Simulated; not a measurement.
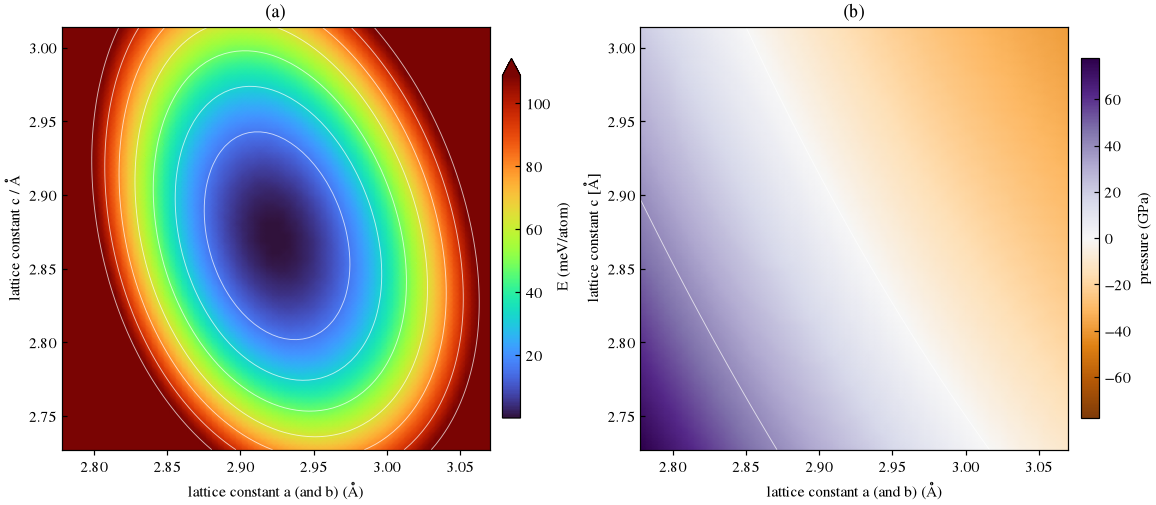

TaN (P-6m2, No. 187; 2 atoms in the cell). 
- The energy is mapped over the lattice constants a and c of the conventional cell.
- First axis: lattice constant a (and b). Second axis: lattice constant c.
- Nothing is relaxed (symmetry fixes all fractional coordinates).
- The grid has 9 × 9 points.
- Energies: meV/atom, counted from the lowest grid point.
- Level of theory: DFT PBEsol, scalar-relativistic, plane waves, PAW. Settings: cutoff 520 eV, k-mesh 18×18×16 in the order of the run's cell vectors, gaussian smearing 0.15 eV, no spin polarisation.

Panel (a) is the energy; panel (b) is the computed pressure, in GPa.

Drawn: a smooth colour map with a few white contour lines, one colour for all values above the top of the scale. Between grid points the surface is interpolated.

How does the pressure vary over the map, and what is it at the lowest grid point?

Answer. It runs from −39 GPa at lattice constant a (and b) = 3.070 Å, lattice constant c = 3.014 Å to 78 GPa at lattice constant a (and b) = 2.778 Å, lattice constant c = 2.727 Å. At the lowest grid point, lattice constant a (and b) = 2.924 Å, lattice constant c = 2.871 Å, it is 0 GPa.

The run behind this (2 atoms in its input) needed 4.6 min of wall time on one thread of AMD EPYC 9R45 (Zen 5). The command was `dft run input.yaml --threads 1 --pin off --max-ram 2048MiB --backend cpu --events-out ev --progress --plain --runs-dir out`. The host was shared, and the program was a development build.
